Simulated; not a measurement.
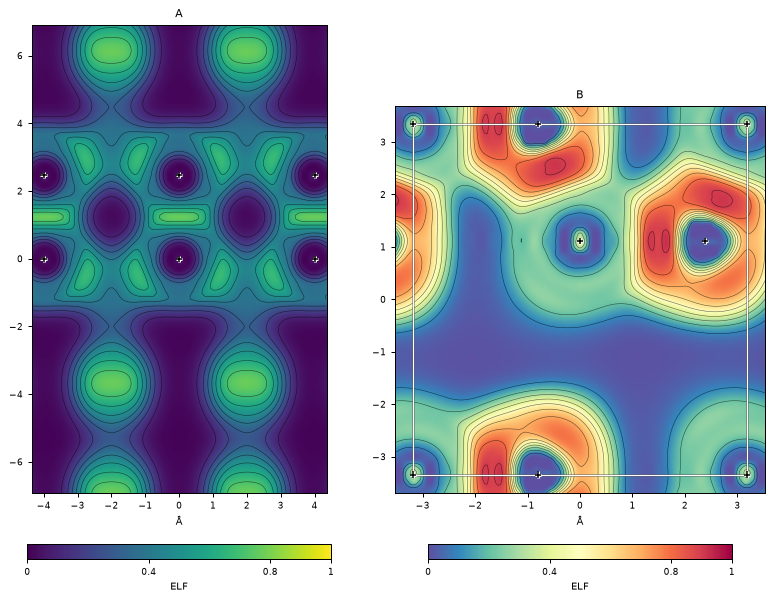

The ELF of 2 systems, each on a plane through atoms (crosses mark nuclei in the plane).

Computed with DFT, PBE, plane waves, PAW.

System 1: Ge, the (100) plane of the conventional cell. Space group P6₃/mmc; started from the 4H polytype prototype, which need not be the ambient phase; computed pressure about 3 GPa in this cell.

System 2: GaP, the (110) plane of the conventional cell. Space group P6₃mc; a cell that goes back to a database of computed crystals (as listed there, or changed since), not necessarily the ambient phase; started from the database structure prototype, which need not be the ambient phase; changed on purpose from its base cell (hydrostatic strain +0.4%).

Match each panel to its system.

Answer. Panel A is system 1, Ge: the plane holds Ge. Ge–Ge (2.47 Å): the ELF peaks at about 0.80 between the atoms: a shared electron pair. Panel B is system 2, GaP: the plane holds Ga and P. Ga–P (2.37 Å): the ELF peaks at about 0.90 in the valence shell of P, 0.8 Å from its nucleus, and is about 0.75 at the midpoint.

Wall time of the runs: PBE single point (4 atoms), 3 s on 4 threads of Arm Neoverse V2; PBE band structure (8 atoms), 14 s on 4 threads of Arm Neoverse V1. Each time covers all that its run computed. The hosts were shared, and the program was a development build.
